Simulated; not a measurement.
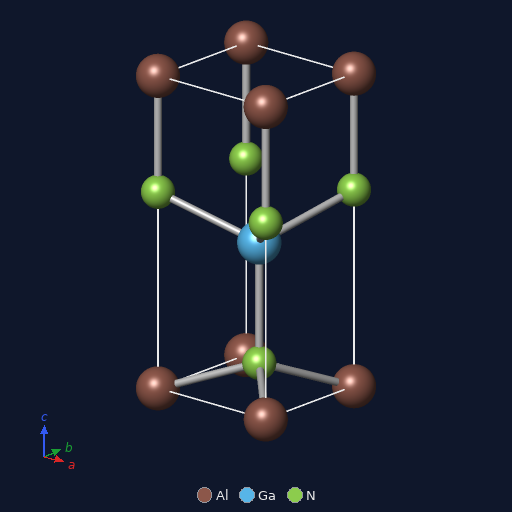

System: AlGaN₂, space group P3m1 (No. 156). The picture shows the cell.

The given structure:
```
CELL_PARAMETERS angstrom
3.14528 0.00000 0.00000
-1.57264 2.72389 0.00000
0.00000 0.00000 5.09689
ATOMIC_POSITIONS crystal
Al 0.00000 0.00000 0.99926
Ga 0.66667 0.33333 0.49717
N 0.66667 0.33333 0.11180
N 0.00000 0.00000 0.62816
```

Method: homogeneous strain of a crystal along one Voigt pattern with engineering shear, fractional coordinates fixed, by plane-wave density functional theory with PAW datasets, free energies less that of the undisturbed cell; scalar-relativistic. Level: r2SCAN, no spin polarisation.

wave cutoff 500 eV; k mesh 12×12×6; occupations Gaussian; smearing width 0.05 eV; k shift (0, 0, 0) (mesh steps); start as given; strain pattern (0, 0, 1, 0, 0, 0) (xx yy zz yz xz xy with engineering shear).

Describe the result: the energy change against strain. The strain takes the values −0.0600, −0.0450, −0.0300, −0.0150, 0.0000, 0.0150, 0.0300, 0.0450, 0.0525, 0.0600.

The energy rises on both sides of the starting structure, which is therefore the lowest of these points. The energy change is 66.71 meV/atom at strain −0.0600 and 50.39 meV/atom at 0.0600; the lowest computed point is at strain 0.0000 (0.00 meV/atom), in a single well. The slope of stress against strain at the start, which at zero pressure is the clamped-ion constant C33, is 469 GPa. The tensile stress at start is 0.334 GPa.

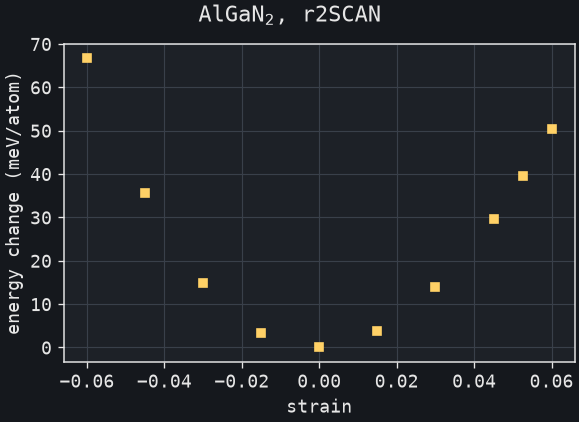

Caveats: reference crystal is not relaxed.

Timing: 10 of the runs behind this (r2SCAN single point; inputs of 4 atoms) took 14 to 22 s of wall time each (median 16 s), on one thread of Arm Neoverse V2. Launch command: `dft run input.yaml --threads 1 --pin off --max-ram 2560MiB --backend cpu --events-out ev --progress --plain --runs-dir out`. The hosts were shared with other jobs. The program was a development build.
